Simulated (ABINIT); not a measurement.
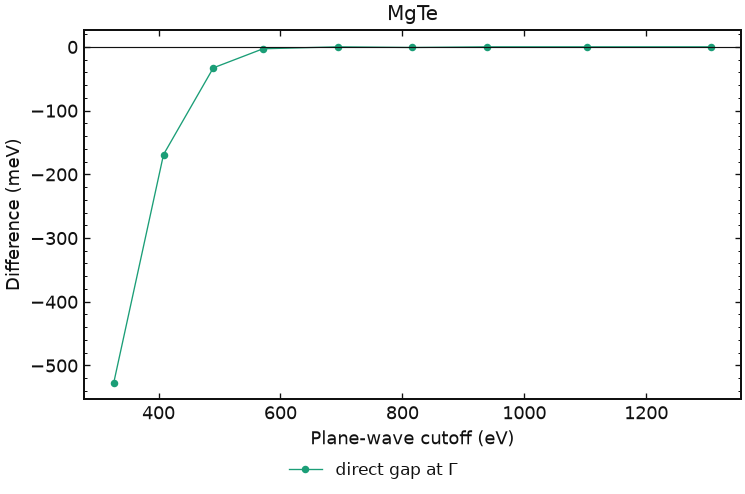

Gaps of wurtzite MgTe, space group P6_3mc (No. 186), 4 atoms in the cell (a = 4.520 Å, c = 7.330 Å (hexagonal axes)) as the plane-wave cutoff is raised, all else fixed. The plot shows differences from the last run. Method: PBE, SPMS NC PBE v1.0, no spin polarisation, no spin-orbit coupling, 5×5×3 k mesh, Fermi-Dirac smearing of 0.05 eV (ABINIT).

Q: Which plane-wave cutoff is enough for 10 meV?

A: The direct gap at Γ starts −527 meV from the last run and stays within 10 meV of it from 571.4 eV on.

| plane-wave cutoff | direct gap at Γ (eV) |
| --- | --- |
| 326.5 eV | 2.014 |
| 408.2 eV | 2.372 |
| 489.8 eV | 2.508 |
| 571.4 eV | 2.538 |
| 693.9 eV | 2.541 |
| 816.3 eV | 2.540 |
| 938.8 eV | 2.541 |
| 1102 eV | 2.541 |
| 1306 eV | 2.541 |

Spin-orbit coupling is left out, which matters for Te. LDA, GGA and most meta-GGA functionals understate gaps.

Cost: 9 timed runs behind this (PBE single point; inputs of 4 atoms) needed 23 s to 3.2 min of wall time each (median 67 s), on one thread of Arm Neoverse V1. Launch command: `abinit run.abi > log 2>&1`. The hosts were shared with other jobs, which can slow a run.
